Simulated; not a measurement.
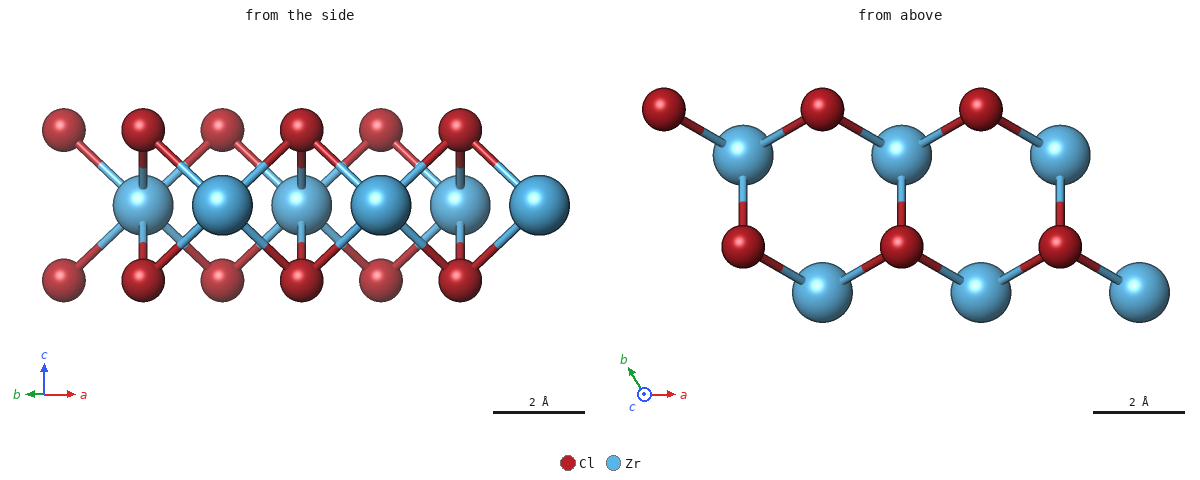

A ball-and-stick picture of a periodic sheet, seen from the side and from above. The surface normal points up in side views; the vacuum is left out. 3×2 cells are drawn in the plane, with atoms at the edges repeated.

The cell holds 1 Zr, 2 Cl.

### What do the upper and lower surfaces expose?

The top face ends in Cl, the bottom face in Cl. The two faces are alike.

### What is its extent along the surface normal?

About 3.3 Å from the lowest to the highest atom.

### Count the planes and say what each contains, starting at the top.

Three planes: Cl / Zr / Cl.

### Describe the bonded network.

The coordination shell of Cl holds three Zr in a trigonal pyramidal arrangement at about 2.6 Å. Zr sits among six Cl in a trigonal prismatic arrangement at about 2.6 Å. Not all metal-metal contacts are counted. The bonds build ZrCl2 layers parallel to the surface.

The cell started as a structure as deposited in the Crystallography Open Database, from which a slab or single sheet was cut. The cell was then strained or its atoms displaced on purpose. The atoms were relaxed in a fixed cell with DFT PBE+D3(BJ), scalar-relativistic, plane waves, PAW.

The PBE+D3(BJ) relaxation behind this (3 atoms in its input) took 33 s on one thread (processor not recorded). The program was a development build.
